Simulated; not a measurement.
AgCl: several calculations on one system

Part 1: Scan

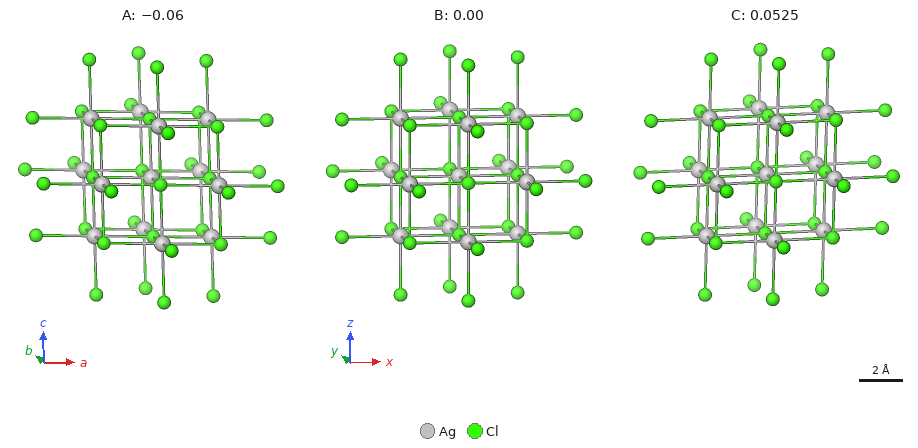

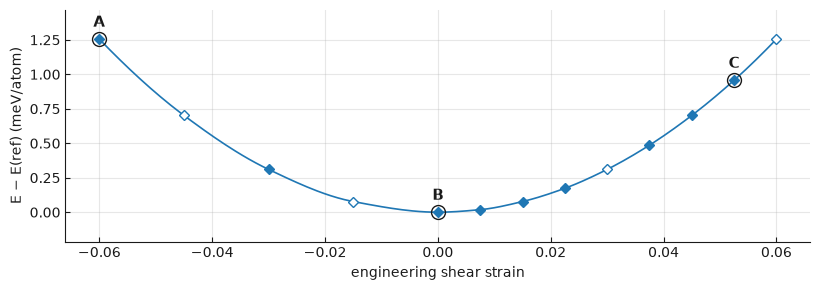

Energy scan for crystalline AgCl (Fm-3m), in which the cell is strained in shear in the xz plane, with the atoms kept at their fractional coordinates. x, y and z are the Cartesian axes of the input. The lettered frames are marked on the plot. Hollow markers are points alike by symmetry, not computed again. The picture is a ball-and-stick view of the conventional cell (4 times the calculation's cell), seen along the b axis, with a slight tilt. Lengths and directions refer to the drawn axes.

Method: DFT PBEsol, scalar-relativistic, plane waves, PAW. (plane-wave cutoff 420 eV; k-point mesh 8 × 8 × 8; occupations gaussian; smearing width 0.05 eV; no spin polarisation). Energies (free energies at the smearing named) are counted from the cell as listed in its source, which wasn't relaxed.

### Describe the profile.

Of the computed points the lowest is at the strain 0.00, 0.00 meV/atom. At the ends of the scan the energy is 1.26 meV/atom (−0.06) and 1.26 meV/atom (0.06). The unrelaxed reference is under a pressure of −2.6 GPa. The distortion takes the space group from Fm-3m to Immm. At the strain −0.06 the cell of the drawing goes a 5.546 → 5.549 Å, c 5.546 → 5.549 Å, β 90.0° → 93.4°.

Part 2: Scan

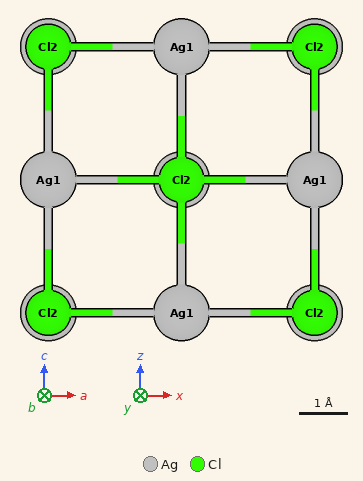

A scan of a crystal of AgCl (Fm-3m): the cell is strained equally along x and y and separately along z, with the atoms kept at their fractional coordinates. x, y and z are the Cartesian axes of the input. The picture shows the reference cell. Style: ball-and-stick. Shown: the conventional cell (4 times the calculation's cell), along the b axis. Lengths and directions refer to the drawn axes.

Computed with an electronic-structure code, DFT PBEsol, scalar-relativistic, plane waves, PAW. (plane-wave cutoff 420 eV; k-point mesh 8 × 8 × 8; occupations gaussian; smearing width 0.05 eV; no spin polarisation). Energies (free energies at the smearing named) are counted from the cell as listed in its source, which wasn't relaxed.

Input file:
```yaml
crystal:
  lattice:
    - [0.0, 2.77315, 2.77315]
    - [2.77315, 0.0, 2.77315]
    - [2.77315, 2.77315, 0.0]
  atoms:
    - { symbol: Ag, position: [0.5, 0.5, 0.5] }
    - { symbol: Cl, position: [0.0, 0.0, 0.0] }
basis:
  ecutwfc: 420
kpoints:
  mp_grid: { grid: [8, 8, 8] }
hamiltonian:
  xc: pbesol
scf:
  occupations: { method: gaussian, width: 0.05 }
output:
  forces: true
  stress: true
  eigenvalues: true
```

**What energies does the calculation give on a grid with rows −0.030, −0.015, 0.000, 0.015, 0.030 and columns −0.030, −0.015, 0.000, 0.015, 0.030 (strain along x and y; strain along z)?**

Rows: strain along x and y; columns: strain along z; values in meV/atom.

|  | −0.030 | −0.015 | 0.000 | 0.015 | 0.030 |
| --- | --- | --- | --- | --- | --- |
| −0.030 | −4.5 | −7.6 | −8.3 | −7.1 | −4.3 |
| −0.015 | −9.3 | −9.5 | −7.6 | −4.0 | 1.0 |
| 0.000 | −6.9 | −4.4 | 0.0 | 6.0 | 13.1 |
| 0.015 | 1.1 | 6.2 | 13.1 | 21.3 | 30.6 |
| 0.030 | 13.5 | 21.2 | 30.4 | 40.9 | 52.3 |

In pairs of (strain along x and y; strain along z): the lowest computed point lies at (−0.015, −0.015) (−9.5 meV/atom), the highest at (0.030, 0.030) (52.3 meV/atom). The valley is tilted: raising the in-plane strain is made harder by raising the strain along z (cross term 0.73 of the geometric mean of the two curvatures). Over the ranges scanned the energy rises more along the first axis, the in-plane strain. The pressure runs from −5.5 GPa at (0.030, 0.030) to 2.3 GPa at (−0.030, −0.030).

Part 3: Energy map

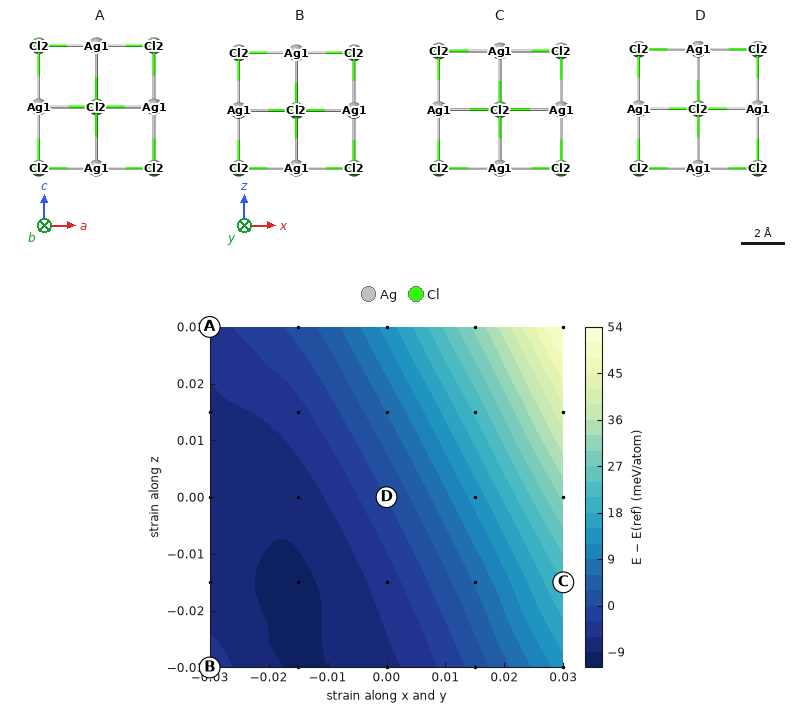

A scan of a crystal of AgCl (Fm-3m): the cell is strained equally along x and y and separately along z, with the atoms kept at their fractional coordinates. x, y and z are the Cartesian axes of the input. The map is interpolated between the computed points (dots). The lettered frames are marked on it. The picture is a ball-and-stick view of the conventional cell (4 times the calculation's cell), seen along the b axis. Lengths and directions refer to the drawn axes.

Level of theory: DFT PBEsol, scalar-relativistic, plane waves, PAW. (plane-wave cutoff 420 eV; k-point mesh 8 × 8 × 8; occupations gaussian; smearing width 0.05 eV; no spin polarisation). Energies (free energies at the smearing named) are counted from the cell as listed in its source, which wasn't relaxed.

### What does the map show?

In pairs of (strain along x and y; strain along z): the lowest computed point lies at (−0.015, −0.015) (−9.5 meV/atom), the highest at (0.030, 0.030) (52.3 meV/atom). The valley is tilted: raising the in-plane strain is made harder by raising the strain along z (cross term 0.73 of the geometric mean of the two curvatures). Over the ranges scanned the energy rises more along the first axis, the in-plane strain. The pressure runs from −5.5 GPa at (0.030, 0.030) to 2.3 GPa at (−0.030, −0.030). The frames lie at A (−0.030, 0.030): −4.3 meV/atom, B (−0.030, −0.030): −4.5 meV/atom, C (0.030, −0.015): 21.2 meV/atom, D (0.000, 0.000): 0.0 meV/atom.

Timing: 33 of the runs behind this (PBEsol single point; inputs of 2 atoms) needed 1.1 to 3.1 s of wall time each (median 2 s), on one thread (processor not recorded). The program was a development build.
